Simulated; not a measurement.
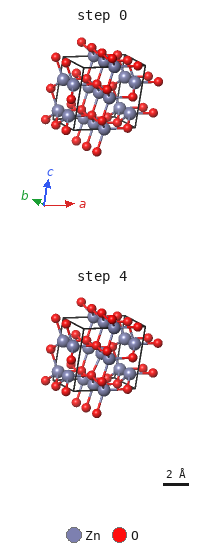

The structure of a defect cell of composition Zn8O7 (coarse preliminary run) before (top) and after (bottom) a relaxation, at one scale.

A ball-and-stick model of the cell of the calculation (origin shifted), seen slightly off an axis.

Case: O vacancy (site b), charge +0, atoms relaxed at the host's cell.

All numbers below come from an electronic-structure code, DFT PBE, scalar-relativistic, plane waves, PAW.

The input:
```yaml
crystal:
  lattice:
    - [0.0, 0.0, 5.2932331742]
    - [6.5587815588, -1.0e-10, 0.0]
    - [-3.2793907794, 5.6800714478, 0.0]
  atoms:
    - { symbol: Zn, position: [0.5006044116, 0.3333333333, 0.1666666667] }
    - { symbol: Zn, position: [0.5006044116, 0.3333333333, 0.6666666667] }
    - { symbol: Zn, position: [0.5006044116, 0.8333333333, 0.1666666667] }
    - { symbol: Zn, position: [0.5006044116, 0.8333333333, 0.6666666667] }
    - { symbol: Zn, position: [0.0006044116, 0.1666666667, 0.3333333333] }
    - { symbol: Zn, position: [0.0006044116, 0.1666666667, 0.8333333333] }
    - { symbol: Zn, position: [0.0006044116, 0.6666666667, 0.3333333333] }
    - { symbol: Zn, position: [0.0006044116, 0.6666666667, 0.8333333333] }
    - { symbol: O, position: [0.8797055884, 0.3333333333, 0.6666666667] }
    - { symbol: O, position: [0.8797055884, 0.8333333333, 0.1666666667] }
    - { symbol: O, position: [0.8797055884, 0.8333333333, 0.6666666667] }
    - { symbol: O, position: [0.3797055884, 0.1666666667, 0.3333333333] }
    - { symbol: O, position: [0.3797055884, 0.1666666667, 0.8333333333] }
    - { symbol: O, position: [0.3797055884, 0.6666666667, 0.3333333333] }
    - { symbol: O, position: [0.3797055884, 0.6666666667, 0.8333333333] }
  host:
    lattice:
      - [3.2793907794, 0.0, 0.0]
      - [-1.6396953897, 2.8400357239, 0.0]
      - [0.0, 0.0, 5.2932331742]
    atoms:
      - { symbol: Zn, position: [0.6666666667, 0.3333333333, 0.5006044116] }
      - { symbol: Zn, position: [0.3333333333, 0.6666666667, 0.0006044116] }
      - { symbol: O, position: [0.6666666667, 0.3333333333, 0.8797055884] }
      - { symbol: O, position: [0.3333333333, 0.6666666667, 0.3797055884] }
basis:
  ecutwfc: 420
  xc_grid: 2
kpoints:
  mp_grid: { grid: [1, 1, 1], shift: [0.0, 0.0, 0.0] }
hamiltonian:
  xc: pbe
scf:
  occupations: { method: gaussian, width: 0.01 }
output:
  forces: true
  stress: false
  eigenvalues: true
  charged_corrections:
    defect_position: [0.87970559, 0.33333333, 0.16666667]
    epsilon: [[10.5528, 0.0, 0.0], [0.0, 10.5528, 0.0], [0.0, 0.0, 11.5878]]
relax:
  adjacent_minimum: "off"
  f_tol: 0.025
  max_steps: 45
```

Command:
```bash
dft run input.yaml --threads 4 --pin off --max-ram 10240MiB --backend cpu --events-out ev --progress --plain --runs-dir out
```

### What changed between the two?

Over 4 geometry steps the energy falls by 0.178 eV per cell of the calculation. Largest force component: 0.59 eV/Å at the start, 0.0056 eV/Å at the end. Zn1 moves most: 0.22 Å along +a. Largest moves by element: Zn 0.22 Å, O 0.09 Å. The cell doesn't change. Some distances before and after: Zn2–O12 1.999 → 2.034 Å, Zn2–O9 2.007 → 2.030 Å, Zn5–O10 1.999 → 2.020 Å, Zn1–O12 1.999 → 2.014 Å. Bond angles that change, for instance: O12–Zn1–O13 110.3° → 102.3°, Zn1–O13–Zn6 108.7° → 116.0°, Zn5–O10–Zn7 110.3° → 115.6°. Cost: 2.6 s on 4 threads of AMD EPYC 9B14 (Zen 4) (shared host), peak memory 0.44 GiB.

Limits of the set-up: the periodic images lie only 5.3 Å apart, so the values are limited by the cell's size.
